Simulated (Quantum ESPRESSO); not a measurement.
**Te: 7 runs along one coordinate**

System: Te (3 atoms in the cell).
Method: Kohn-Sham DFT of a periodic cell, PBE, SSSP 1.3 efficiency PBE, no spin polarisation (Quantum ESPRESSO 7.5).

The 7 runs differ only in the geometry, by an even scaling of the cell at fixed fractional positions. The structure derives from an entry of the Crystallography Open Database.

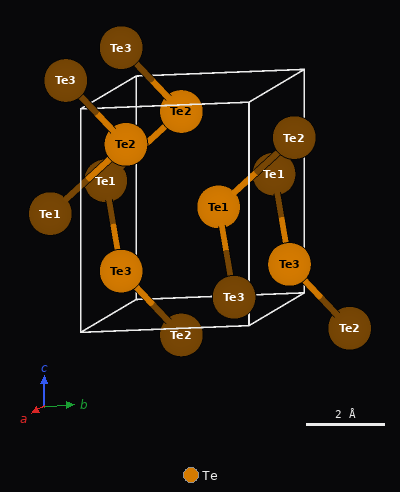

Figure 1. The structure of run 4 (ball-and-stick view of the cell of the calculation, seen slightly off an axis; neighbours outside the cell are drawn fainter; atoms are numbered from 1 in the order of the input).

**Input of run 4**
```
&CONTROL
  calculation = 'scf'
  prefix = 'pwscf'
  outdir = './tmp'
  pseudo_dir = './pseudo'
  tprnfor = .true.
  tstress = .true.
  disk_io = 'low'
/
&SYSTEM
  ibrav = 0
  nat = 3
  ntyp = 1
  ecutwfc = 55
  ecutrho = 440
  nbnd = 15
  occupations = 'smearing'
  smearing = 'fd'
  degauss = 0.00367493
/
&ELECTRONS
  conv_thr = 6d-10
  electron_maxstep = 120
  mixing_beta = 0.5
/
ATOMIC_SPECIES
Te   127.6000 Te_pbe_v1.uspp.F.UPF
CELL_PARAMETERS angstrom
   4.4469300000    0.0000000000    0.0000000000
  -2.2234650000    3.8511543489    0.0000000000
   0.0000000000    0.0000000000    5.9149200000
ATOMIC_POSITIONS crystal
Te     0.7310000000    0.7310000000    0.5000000000
Te     0.0000000000    0.2690000000    0.8333333333
Te     0.2690000000    0.0000000000    0.1666666667
K_POINTS automatic
7 7 5 0 0 0
```

**File pp_density.in of run 4**
```
&INPUTPP
  prefix = 'pwscf'
  outdir = './tmp'
  filplot = 'density.dat'
  plot_num = 0
/
&PLOT
  nfile = 1
  filepp(1) = 'density.dat'
  iflag = 3
  output_format = 6
  fileout = 'density.cube'
/
```

**File pp_potential.in of run 4**
```
&INPUTPP
  prefix = 'pwscf'
  outdir = './tmp'
  filplot = 'potential.dat'
  plot_num = 11
/
&PLOT
  nfile = 1
  filepp(1) = 'potential.dat'
  iflag = 3
  output_format = 6
  fileout = 'potential.cube'
/
```

Command:
```bash
OMP_NUM_THREADS=1 pw.x -in pw.in > pw.out
OMP_NUM_THREADS=1 pp.x -in pp_density.in > pp_density.out
OMP_NUM_THREADS=1 pp.x -in pp_potential.in > pp_potential.out
```

Lattice vectors (Å) and fractional positions of run 4:
```
   4.446930    0.000000    0.000000
  -2.223465    3.851154    0.000000
   0.000000    0.000000    5.914920
Te  0.731000  0.731000  0.500000
Te  0.000000  0.269000  0.833333
Te  0.269000  0.000000  0.166667
```

Run 2 has the same physical settings and fractional positions; its lattice vectors (Å) are:
```
   4.386829    0.000000    0.000000
  -2.193414    3.799105    0.000000
   0.000000    0.000000    5.834979
```

**Results, with one run withheld**

```csv
run,volume per atom (Å³),"free energy per atom, from the lowest run given (meV)",pressure (GPa),gap on the mesh (eV)
1,31.740,49.37,5.43,0.60
2,32.415,?,?,?
3,33.091,15.12,2.79,0.61
4,33.766,5.76,1.67,0.62
5,34.441,0.88,0.66,0.62
6,35.117,0.00,−0.23,0.63
7,35.792,2.70,−1.04,0.63
```

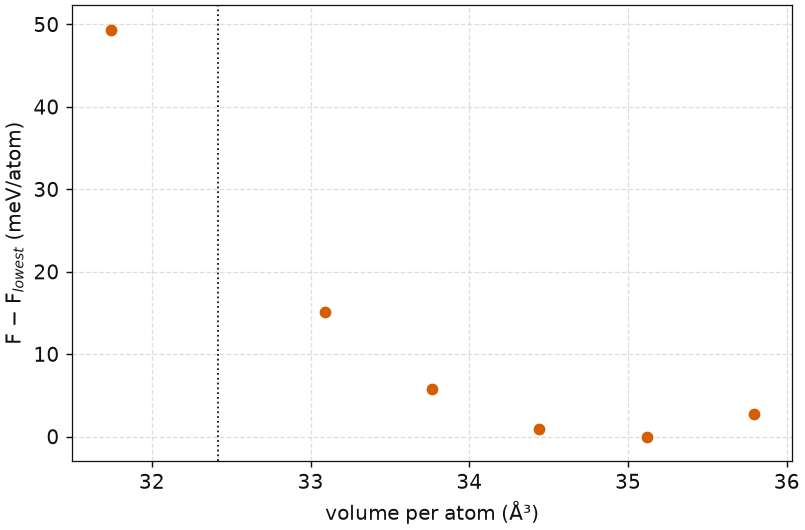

Figure 2. Free energy per atom of the runs given; the dotted line marks run 2.

Fit the runs given and predict run 2.

A cubic polynomial in V^(−2/3) (the Birch–Murnaghan form), fitted to the 6 runs given, misses them by at most 0.01 meV per atom. With x = V^(−2/3) − 0.09538 Å⁻², it reads F = 4.0299 + 4628.5 x + 1.2932e+06 x² + 4.3106e+06 x³ (meV per atom). At run 2 it gives 29.47 meV per atom, and the run itself gives 29.46. The slope of the fit gives a pressure −dF/dV of 4.04 GPa there, and the run prints 4.04 GPa. The fit has its minimum at 34.935 Å³ per atom, where V d²F/dV² gives 45.3 GPa. Cell shape and fractional positions are held, so this is the stiffness under even scaling; the relaxed bulk modulus wasn't computed and can be far lower in a crystal of layers, chains or molecules like this one. The gap on the mesh goes, without turning, from 0.60 eV in run 1 to 0.63 eV in run 7; run 2 has 0.61 eV. These are gaps of this functional on this mesh, which can miss the band edges; they aren't the measured gap.

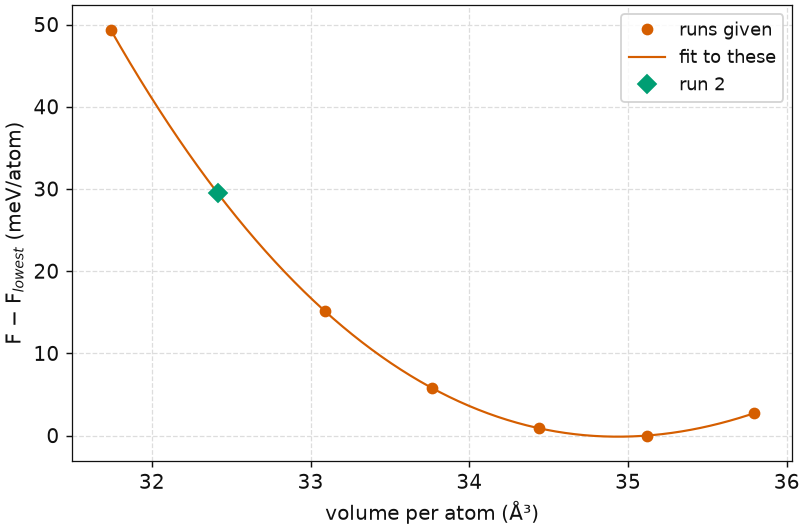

Figure 3. The fit and the withheld run.

**Some lines of the output (run 2)**
```
[...]
     unit-cell volume          =     656.2479 (a.u.)^3
     number of k points=    32  Fermi-Dirac smearing, width (Ry)=  0.0037
     total energy              =     -79.49049671 Ry
     total energy              =     -79.49090897 Ry
     total energy              =     -79.49104236 Ry
     total energy              =     -79.49107474 Ry
     total energy              =     -79.49107742 Ry
     total energy              =     -79.49107812 Ry
     total energy              =     -79.49107820 Ry
     the Fermi energy is     6.8099 ev
!    total energy              =     -79.49107823 Ry
     The total energy is F=E-TS. E is the sum of the following terms:
     Computing stress (Cartesian axis) and pressure
          total   stress  (Ry/bohr**3)                   (kbar)     P=       40.38
```

Timing: 7 timed runs behind this (PBE single point; inputs of 3 atoms) took 42 to 65 s of wall time each (median 47 s), on one thread of AMD EPYC 7R43 (Zen 3). The hosts were shared, so the times are rough.
